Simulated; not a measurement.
## Nudged elastic band, with input and output: BC$_{28}$ (part 3 of 3)

BC$_{28}$ (defect cell, 29 atoms in the cell); DFT PBE, scalar-relativistic, plane waves, PAW, no spin polarisation; cutoff 420 eV, 4×4×4 k-mesh, Gaussian smearing of 0.1 eV. The structure derives from a Materials Project entry. It belongs to a series of runs on one base structure; here: climbing-image band for the jump of B by 1.23 A.

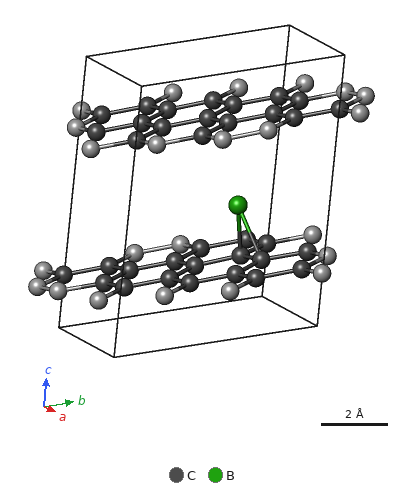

The structure as given in the input (ball-and-stick view of the cell of the calculation, seen slightly off an axis; neighbours outside the cell are drawn fainter).

### The last band as extended XYZ (Å, eV, eV/Å)
```
29
Lattice="6.1663 -2.1361 0.0000 1.2333 -6.4082 0.0000 2.4665 -2.8481 -8.5757" Properties=species:S:1:pos:R:3:forces:R:3 image=0 energy=-7176.90128
C     3.7264   -6.3085   -1.8671   -0.0020  -0.0006  -0.0026
C     2.5112   -4.1732   -1.8334   -0.0021  -0.0009   0.0001
C     1.2651   -2.0496   -1.8272    0.0054   0.0026   0.0010
C     7.4395   -8.4564   -1.8324   -0.0029  -0.0041  -0.0005
C     6.2288   -6.3149   -1.8260    0.0024   0.0040   0.0039
C     4.9745   -4.1767   -1.8313   -0.0004  -0.0072   0.0005
C     3.7402   -2.0596   -1.8350    0.0053  -0.0085   0.0033
C     4.9717   -2.7639   -1.8338   -0.0007   0.0072   0.0000
C     4.9897   -7.0373   -1.8690    0.0019   0.0037  -0.0063
C     3.7426   -4.8778   -1.8313   -0.0022   0.0060   0.0032
C     2.5093   -2.7602   -1.8338   -0.0019   0.0042   0.0010
C     2.4876   -7.0310   -1.8283   -0.0021   0.0002   0.0022
C     7.4435   -7.0252   -1.8319    0.0048   0.0011  -0.0002
C     6.2185   -4.8875   -1.8255   -0.0056  -0.0029   0.0010
C     3.6685   -6.4854   -6.7304    0.0010   0.0006   0.0021
C     2.4353   -4.3495   -6.7075    0.0004  -0.0008  -0.0003
C     7.3681   -4.3492   -6.7069   -0.0013  -0.0003  -0.0002
C     7.3685   -8.6214   -6.7083    0.0009  -0.0002  -0.0005
C     6.1341   -6.4858   -6.7163   -0.0013   0.0001   0.0007
C     4.9011   -4.3496   -6.7075   -0.0001  -0.0013  -0.0002
C     4.9017   -8.6204   -6.7164    0.0003   0.0008   0.0007
C     6.1348   -9.3334   -6.7069   -0.0011  -0.0015  -0.0007
C     4.9014   -7.1972   -6.7297   -0.0002   0.0008   0.0025
C     3.6682   -5.0622   -6.7175    0.0008  -0.0015   0.0008
C     2.4353   -2.9251   -6.7075    0.0005  -0.0008  -0.0007
C     8.6022   -9.3329   -6.7164    0.0006  -0.0004   0.0008
C     7.3677   -7.1972   -6.7087   -0.0010   0.0000  -0.0001
C     6.1346   -5.0616   -6.7067   -0.0008  -0.0011  -0.0006
B     4.3740   -6.6262   -3.5407    0.0015   0.0010  -0.0108
29
Lattice="6.1663 -2.1361 0.0000 1.2333 -6.4082 0.0000 2.4665 -2.8481 -8.5757" Properties=species:S:1:pos:R:3:forces:R:3 image=1 energy=-7176.90212
C     3.7810   -6.2589   -1.8731    0.0043   0.0123  -0.0198
C     2.5657   -4.1233   -1.8405    0.0066   0.0027  -0.0037
C     1.3205   -1.9992   -1.8357   -0.0030  -0.0005   0.0018
C     7.4946   -8.4064   -1.8409    0.0018   0.0023   0.0003
C     6.2838   -6.2647   -1.8331   -0.0042  -0.0052  -0.0008
C     5.0297   -4.1265   -1.8382   -0.0072  -0.0031  -0.0011
C     3.7950   -2.0099   -1.8463    0.0005   0.0007   0.0019
C     5.0265   -2.7139   -1.8423   -0.0068   0.0004  -0.0043
C     5.0442   -6.9872   -1.8818    0.0066   0.0013   0.0010
C     3.7972   -4.8283   -1.8382    0.0006   0.0101   0.0134
C     2.5643   -2.7097   -1.8426    0.0076  -0.0062  -0.0026
C     2.5427   -6.9808   -1.8377   -0.0062  -0.0042   0.0027
C     7.4987   -6.9752   -1.8391   -0.0017   0.0025  -0.0001
C     6.2737   -4.8373   -1.8323    0.0042   0.0042   0.0007
C     3.5935   -6.5336   -6.7190   -0.0003  -0.0008   0.0002
C     2.3602   -4.3977   -6.6991    0.0009  -0.0017  -0.0002
C     7.2929   -4.3975   -6.6984    0.0000  -0.0014  -0.0003
C     7.2933   -8.6696   -6.6992   -0.0003  -0.0003   0.0001
C     6.0591   -6.5339   -6.7082    0.0010  -0.0003  -0.0007
C     4.8261   -4.3979   -6.6987    0.0000  -0.0018   0.0001
C     4.8266   -8.6686   -6.7071   -0.0001  -0.0010   0.0006
C     6.0597   -9.3817   -6.6982    0.0010  -0.0017   0.0003
C     4.8264   -7.2454   -6.7195    0.0008  -0.0012   0.0007
C     3.5932   -5.1103   -6.7076    0.0006   0.0000  -0.0008
C     2.3602   -2.9733   -6.6991    0.0003  -0.0009   0.0004
C     8.5271   -9.3812   -6.7061    0.0006  -0.0012   0.0001
C     7.2926   -7.2453   -6.7006   -0.0003  -0.0009   0.0001
C     6.0595   -5.1100   -6.6988   -0.0002  -0.0017   0.0000
B     4.4536   -6.5292   -3.5520   -0.0070  -0.0026   0.0099
29
Lattice="6.1663 -2.1361 0.0000 1.2333 -6.4082 0.0000 2.4665 -2.8481 -8.5757" Properties=species:S:1:pos:R:3:forces:R:3 image=2 energy=-7176.89646
C     3.8487   -6.2836   -1.8810   -0.0007  -0.0064   0.0097
C     2.6337   -4.1460   -1.8530    0.0029   0.0146  -0.0015
C     1.3896   -2.0232   -1.8509   -0.0120   0.0095   0.0026
C     7.5630   -8.4302   -1.8558    0.0062   0.0028   0.0009
C     6.3517   -6.2895   -1.8495    0.0013  -0.0034   0.0045
C     5.0992   -4.1502   -1.8502   -0.0121  -0.0097  -0.0019
C     3.8638   -2.0321   -1.8734    0.0049   0.0022  -0.0005
C     5.0949   -2.7365   -1.8611   -0.0141   0.0152  -0.0010
C     5.1120   -7.0102   -1.9059    0.0089   0.0169   0.0162
C     3.8657   -4.8514   -1.8439    0.0028   0.0183  -0.0024
C     2.6338   -2.7330   -1.8615    0.0132  -0.0165  -0.0001
C     2.6103   -7.0059   -1.8494   -0.0189   0.0083   0.0037
C     7.5671   -6.9988   -1.8524   -0.0072   0.0066   0.0003
C     6.3429   -4.8615   -1.8444    0.0082   0.0034   0.0009
C     3.5079   -6.5099   -6.7005    0.0007  -0.0015  -0.0022
C     2.2746   -4.3739   -6.6841    0.0013  -0.0020  -0.0002
C     7.2072   -4.3740   -6.6837    0.0012  -0.0014  -0.0009
C     7.2075   -8.6458   -6.6836    0.0005  -0.0002  -0.0008
C     5.9737   -6.5101   -6.6939   -0.0004  -0.0020  -0.0017
C     4.7405   -4.3742   -6.6839    0.0004  -0.0023   0.0002
C     4.7410   -8.6451   -6.6907    0.0006   0.0004  -0.0018
C     5.9741   -9.3581   -6.6829    0.0005  -0.0008  -0.0005
C     4.7409   -7.2217   -6.7022    0.0017  -0.0022  -0.0029
C     3.5076   -5.0864   -6.6910    0.0007  -0.0013  -0.0011
C     2.2745   -2.9496   -6.6838    0.0012  -0.0004  -0.0006
C     8.4413   -9.3575   -6.6893    0.0013  -0.0010  -0.0005
C     7.2069   -7.2215   -6.6861   -0.0002  -0.0021  -0.0011
C     5.9739   -5.0864   -6.6851    0.0003  -0.0021  -0.0005
B     4.4914   -6.4071   -3.5601    0.0066  -0.0431  -0.0167
29
Lattice="6.1663 -2.1361 0.0000 1.2333 -6.4082 0.0000 2.4665 -2.8481 -8.5757" Properties=species:S:1:pos:R:3:forces:R:3 image=3 energy=-7176.87231
C     3.8721   -6.3284   -1.8729    0.0120   0.0090  -0.0067
C     2.6483   -4.1737   -1.8704   -0.0005  -0.0012  -0.0003
C     1.4070   -2.0538   -1.8510    0.0034  -0.0015  -0.0007
C     7.5817   -8.4601   -1.8618   -0.0033   0.0025   0.0006
C     6.3662   -6.3247   -1.8530   -0.0018   0.0018  -0.0009
C     5.1216   -4.1822   -1.8621    0.0004  -0.0038  -0.0009
C     3.8856   -2.0568   -1.8833    0.0011   0.0016   0.0001
C     5.1159   -2.7629   -1.8738    0.0017  -0.0009   0.0004
C     5.1294   -7.0411   -1.8754   -0.0036  -0.0004  -0.0011
C     3.8849   -4.8830   -1.8638    0.0014  -0.0015   0.0016
C     2.6526   -2.7645   -1.8714   -0.0011   0.0018   0.0006
C     2.6271   -7.0398   -1.8468    0.0055   0.0000  -0.0066
C     7.5821   -7.0292   -1.8600   -0.0002  -0.0007   0.0010
C     6.3622   -4.8941   -1.8445   -0.0033  -0.0009  -0.0019
C     3.4874   -6.4968   -6.6943    0.0001   0.0001   0.0011
C     2.2544   -4.3609   -6.6827   -0.0010   0.0005   0.0003
C     7.1867   -4.3610   -6.6800   -0.0004   0.0000   0.0001
C     7.1871   -8.6329   -6.6800   -0.0003  -0.0003   0.0000
C     5.9533   -6.4968   -6.6847    0.0005   0.0001   0.0000
C     4.7201   -4.3611   -6.6849   -0.0001   0.0003   0.0007
C     4.7205   -8.6323   -6.6836   -0.0001  -0.0005   0.0003
C     5.9537   -9.3453   -6.6806   -0.0002   0.0004   0.0001
C     4.7204   -7.2087   -6.6913   -0.0004   0.0002   0.0009
C     3.4873   -5.0729   -6.6911   -0.0002  -0.0005   0.0013
C     2.2540   -2.9367   -6.6800   -0.0002  -0.0003  -0.0001
C     8.4207   -9.3447   -6.6850   -0.0006  -0.0002   0.0005
C     7.1867   -7.2086   -6.6808   -0.0001   0.0004  -0.0001
C     5.9533   -5.0730   -6.6818    0.0005   0.0000   0.0000
B     4.3150   -6.0248   -3.5622   -0.0091  -0.0061   0.0098
29
Lattice="6.1663 -2.1361 0.0000 1.2333 -6.4082 0.0000 2.4665 -2.8481 -8.5757" Properties=species:S:1:pos:R:3:forces:R:3 image=4 energy=-7176.90343
C     3.8481   -6.4135   -1.8800    0.0044  -0.0152   0.0097
C     2.6024   -4.2437   -1.8344   -0.0015   0.0061   0.0019
C     1.3732   -2.1256   -1.8397   -0.0052  -0.0036  -0.0003
C     7.5455   -8.5356   -1.8389    0.0092   0.0023  -0.0009
C     6.3244   -6.4035   -1.8301   -0.0057  -0.0081   0.0012
C     5.0945   -4.2538   -1.8350   -0.0110  -0.0066  -0.0018
C     3.8519   -2.1250   -1.8357    0.0070  -0.0005  -0.0003
C     5.0889   -2.8353   -1.8369   -0.0015  -0.0037  -0.0013
C     5.0934   -7.1261   -1.8309   -0.0033   0.0100  -0.0003
C     3.8472   -4.9550   -1.8733   -0.0001  -0.0038  -0.0009
C     2.6102   -2.8370   -1.8380    0.0067  -0.0033  -0.0005
C     2.6008   -7.1155   -1.8426   -0.0061   0.0052  -0.0026
C     7.5389   -7.1029   -1.8326   -0.0049  -0.0014   0.0003
C     6.3171   -4.9708   -1.8362    0.0199   0.0095   0.0004
C     3.5364   -6.4377   -6.7222   -0.0011   0.0000  -0.0003
C     2.3039   -4.3024   -6.7093   -0.0006   0.0008  -0.0003
C     7.2361   -4.3019   -6.7004   -0.0009   0.0006  -0.0001
C     7.2365   -8.5742   -6.7019   -0.0009   0.0010   0.0001
C     6.0025   -6.4379   -6.7010   -0.0010   0.0008  -0.0003
C     4.7689   -4.3023   -6.7120   -0.0010   0.0007  -0.0002
C     4.7696   -8.5735   -6.7031   -0.0009   0.0010  -0.0003
C     6.0028   -9.2865   -6.7028   -0.0008   0.0006   0.0000
C     4.7690   -7.1496   -6.7102   -0.0007   0.0007  -0.0004
C     3.5364   -5.0142   -6.7229   -0.0009   0.0014  -0.0003
C     2.3033   -2.8781   -6.7019   -0.0008   0.0010  -0.0001
C     8.4703   -9.2857   -6.7093   -0.0006   0.0010  -0.0001
C     7.2362   -7.1499   -6.7009   -0.0012   0.0006  -0.0002
C     6.0024   -5.0138   -6.7018   -0.0008   0.0011  -0.0001
B     3.9241   -5.6771   -3.5491    0.0046   0.0019  -0.0019
29
Lattice="6.1663 -2.1361 0.0000 1.2333 -6.4082 0.0000 2.4665 -2.8481 -8.5757" Properties=species:S:1:pos:R:3:forces:R:3 image=5 energy=-7176.90107
C     3.7242   -6.4175   -1.8669    0.0007  -0.0074  -0.0030
C     2.4786   -4.2473   -1.8258   -0.0014   0.0022   0.0020
C     1.2492   -2.1295   -1.8316    0.0017   0.0015   0.0007
C     7.4209   -8.5388   -1.8303    0.0019  -0.0006  -0.0002
C     6.2000   -6.4067   -1.8239   -0.0006  -0.0003   0.0000
C     4.9705   -4.2577   -1.8312    0.0022  -0.0007   0.0002
C     3.7280   -2.1283   -1.8297    0.0025   0.0004   0.0008
C     4.9648   -2.8393   -1.8313    0.0003  -0.0008  -0.0001
C     4.9695   -7.1294   -1.8245   -0.0018   0.0002   0.0016
C     3.7236   -4.9591   -1.8672   -0.0052  -0.0002  -0.0029
C     2.4863   -2.8404   -1.8304    0.0004  -0.0003  -0.0002
C     2.4767   -7.1191   -1.8312   -0.0015  -0.0007   0.0020
C     7.4144   -7.1062   -1.8243   -0.0007  -0.0013  -0.0003
C     6.1931   -4.9740   -1.8304    0.0003  -0.0005   0.0001
C     3.6599   -6.4237   -6.7321   -0.0004   0.0000  -0.0006
C     2.4275   -4.2884   -6.7181   -0.0001   0.0001  -0.0004
C     7.3597   -4.2878   -6.7087   -0.0002   0.0002   0.0000
C     7.3601   -8.5603   -6.7095   -0.0002   0.0003   0.0001
C     6.1262   -6.4240   -6.7087   -0.0002   0.0003   0.0001
C     4.8922   -4.2884   -6.7192   -0.0004   0.0002  -0.0004
C     4.8930   -8.5596   -6.7106   -0.0003   0.0002   0.0000
C     6.1264   -9.2724   -6.7096   -0.0003   0.0001   0.0000
C     4.8923   -7.1356   -6.7186   -0.0004   0.0002  -0.0001
C     3.6599   -5.0003   -6.7321   -0.0004   0.0005  -0.0008
C     2.4268   -2.8643   -6.7103   -0.0002   0.0001   0.0001
C     8.5939   -9.2717   -6.7185   -0.0002   0.0003  -0.0002
C     7.3600   -7.1360   -6.7087   -0.0001   0.0002   0.0001
C     6.1260   -4.9999   -6.7094   -0.0004   0.0004   0.0001
B     3.7291   -5.6996   -3.5405    0.0048   0.0052   0.0011
29
Lattice="6.1663 -2.1361 0.0000 1.2333 -6.4082 0.0000 2.4665 -2.8481 -8.5757" Properties=species:S:1:pos:R:3:forces:R:3 image=6 energy=-7176.90128
C     3.6001   -6.4350   -1.8671    0.0015  -0.0014  -0.0026
C     2.3545   -4.2646   -1.8260   -0.0047   0.0001   0.0039
C     1.1252   -2.1468   -1.8334    0.0019  -0.0014   0.0001
C     7.2962   -8.5561   -1.8313    0.0064   0.0032   0.0005
C     6.0755   -6.4238   -1.8272   -0.0049   0.0034   0.0010
C     4.8466   -4.2754   -1.8350    0.0047   0.0088   0.0033
C     3.6037   -2.1454   -1.8324    0.0050  -0.0004  -0.0005
C     4.8408   -2.8567   -1.8338   -0.0059  -0.0042   0.0000
C     4.8453   -7.1466   -1.8283    0.0009  -0.0019   0.0022
C     3.5997   -4.9765   -1.8690   -0.0041  -0.0002  -0.0063
C     2.3622   -2.8575   -1.8319   -0.0033   0.0036  -0.0002
C     2.3529   -7.1363   -1.8313   -0.0041  -0.0049   0.0032
C     7.2897   -7.1233   -1.8255    0.0052  -0.0034   0.0010
C     6.0688   -4.9911   -1.8338   -0.0027  -0.0037   0.0010
C     3.7823   -6.3966   -6.7304   -0.0010   0.0006   0.0021
C     2.5498   -4.2612   -6.7163    0.0006  -0.0012   0.0007
C     7.4821   -4.2605   -6.7075    0.0005   0.0008  -0.0003
C     7.4826   -8.5332   -6.7075    0.0012   0.0005  -0.0002
C     6.2488   -6.3969   -6.7069    0.0009  -0.0010  -0.0002
C     5.0146   -4.2612   -6.7164   -0.0008  -0.0002   0.0007
C     5.0154   -8.5326   -6.7083   -0.0003   0.0009  -0.0005
C     6.2488   -9.2450   -6.7069    0.0019  -0.0002  -0.0007
C     5.0147   -7.1084   -6.7164    0.0001   0.0008   0.0008
C     3.7823   -4.9731   -6.7297   -0.0005  -0.0006   0.0025
C     2.5491   -2.8372   -6.7087    0.0005  -0.0009  -0.0001
C     8.7162   -9.2446   -6.7175    0.0009   0.0014   0.0008
C     7.4825   -7.1089   -6.7067    0.0014  -0.0001  -0.0006
C     6.2486   -4.9727   -6.7075    0.0005   0.0009  -0.0007
B     3.5515   -5.7153   -3.5407   -0.0016   0.0008  -0.0108
```

### Key numbers

```tsv
quantity	value
outcome	converged
highest image above the start	0.029 eV
highest image above the end	0.029 eV
electrons treated	115
hardware	4 threads of Arm Neoverse V2, 24 GiB of memory available, shared host
wall time	24 min (CPU time 66 min)
peak memory	4.4 GiB
```

### Remarks

The order of the saddle point was not checked.
